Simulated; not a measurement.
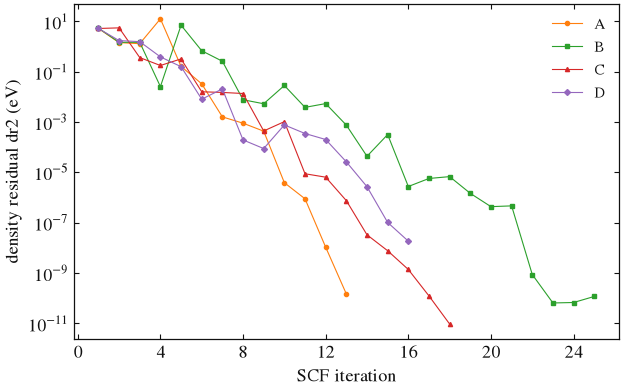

Convergence of one system under several settings.
- system: CoSi (P2_13, 8 atoms in the cell)
- method: DFT, LDA, PAW, plane waves, scalar-relativistic; cutoff 420 eV, 5×5×5 k-mesh, Fermi–Dirac smearing of 0.05 eV, collinear spins

A: default SCF settings
B: Broyden, beta 0.4, magnetisation mixing 0.1
C: Broyden, beta 0.3, history 8, no preconditioner
D: Broyden, beta 0.3, preconditioner kerker_dos

> Which runs converged, and in how many iterations?

Run A converged in 13 iterations. Run D converged in 16 iterations. Run C converged in 18 iterations. Run B converged in 25 iterations.

> Which is quickest by iteration count?

Run A (default SCF settings), with 13 against 16 for the next.

The converged runs agree in energy within 1 meV per atom.

Cost: 4 timed runs behind this (inputs of 8 atoms) took 8.7 to 16 s of wall time each, on 2 threads of Arm Neoverse V1. The hosts were shared, so the times are rough. The program was a development build.
